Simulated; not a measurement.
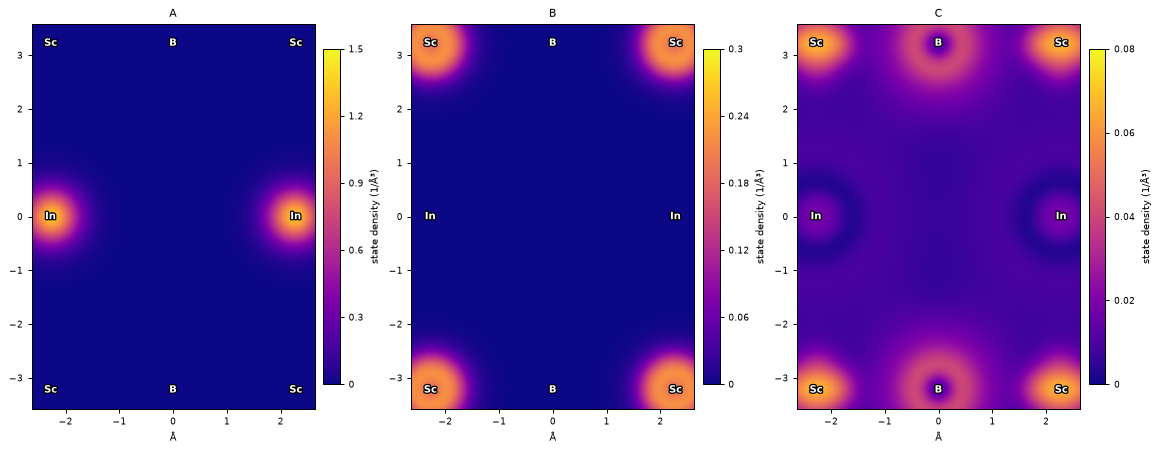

Sc₃InB: densities of the states in three energy windows, on the (110) plane of the conventional cell.

Space group Pm-3m; the calculation finds a residual pressure of about 8 GPa at this fixed cell.

The calculation used DFT PBE, scalar-relativistic, plane waves, PAW.

In a PAW calculation such maps are meaningful between the atoms, not at the nuclei.

Q: Match the panels to the energy ranges (zero at the Fermi level): −27.6 to −27.0 eV, −13.35 to −13.24 eV and −1.2 to 0.0 eV.

A: Panel A: −13.35 to −13.24 eV, a separate group of bands (semicore or deep states), mainly In 4d (over 95 %).
Panel B: −27.6 to −27.0 eV, a separate group of bands (semicore or deep states), mainly Sc 3p (over 95 %).
Panel C: −1.2 to 0.0 eV, the filled states just under the Fermi level, mainly Sc 3d (50 %), In 5p (25 %) and B 2p (20 %).
The characters are Löwdin shares on a minimal set of atomic orbitals.

Of two timed runs behind this (inputs of 5 atoms), the shorter needed 5.6 s of wall time and the longer 31 s, on 2 threads of Arm Neoverse N1. The hosts were shared, and the program was a development build.
